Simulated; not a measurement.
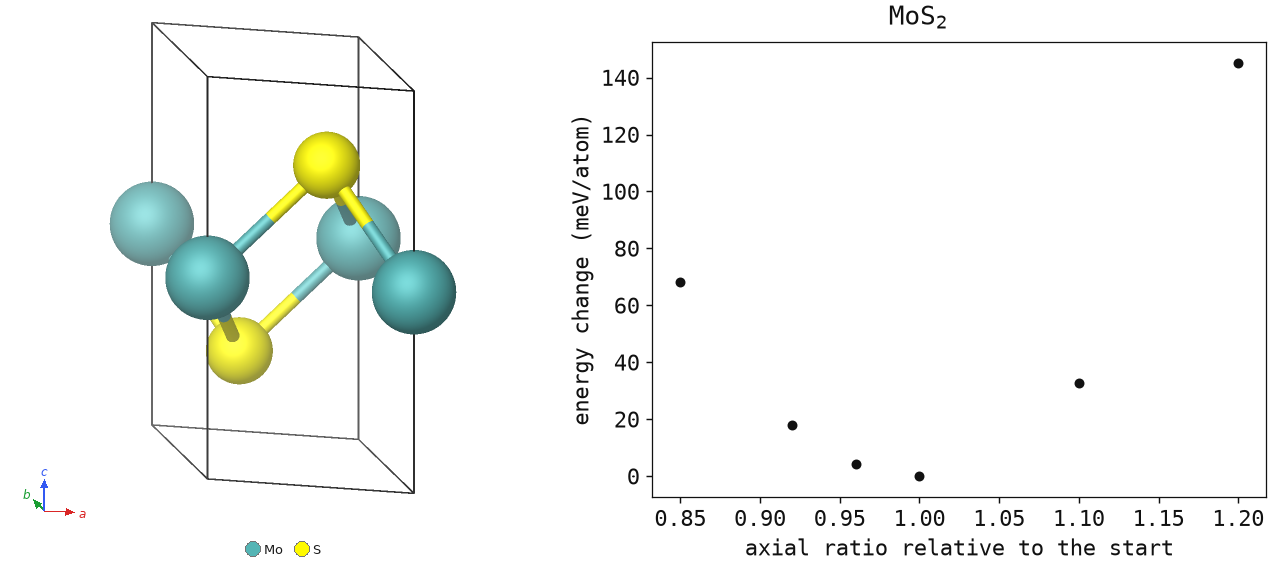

Energy change against relative axial ratio for MoS₂, space group P-3m1 (No. 164). The cell is drawn beside the plot.

The energy change is 68 meV/atom at relative axial ratio 0.85 and 145 meV/atom at 1.20; the lowest computed point is at relative axial ratio 1.00 (0 meV/atom), and no other minimum shows.

Method: deformation of a crystal at fixed volume, lengths along the axis scaled against those across it, fractional coordinates fixed, by plane-wave density functional theory with PAW datasets, free energies less that of the undisturbed cell; scalar-relativistic. Level: PBEsol, no spin polarisation.

| setting | value |
| --- | --- |
| wave cutoff | 420 eV |
| k mesh | 18×18×10 |
| occupations | Gaussian |
| smearing width | 0.15 eV |
| k shift | (0, 0, 0) (mesh steps) |
| start | relaxed |
| path | axial |
| axis direction | (0, 0, 1) (Cartesian unit vector) |

The given structure:
```yaml
crystal:
  lattice:
    - [3.14118, 0.00000, 0.00000]
    - [-1.57059, 2.72035, 0.00000]
    - [0.00000, 0.00000, 6.12471]
  atoms:
    - { symbol: Mo, position: [0.00000, 0.00000, 0.50000] }
    - { symbol: S, position: [0.33333, 0.66667, 0.24106] }
    - { symbol: S, position: [0.66667, 0.33333, 0.75894] }
```

Note: the atomic fractions, and in a volume scan the shape, are frozen while scaling, which makes layered, chain and framework solids too stiff.

Time and hardware: 6 of the runs behind this (PBEsol single point; inputs of 3 atoms) needed 13 to 15 s of wall time each (median 14 s), on one thread of Arm Neoverse V1. Launch command: `dft run input.yaml --threads 1 --pin off --max-ram 2560MiB --backend cpu --events-out ev --progress --plain --runs-dir out`. The hosts were shared, and the program was a development build.
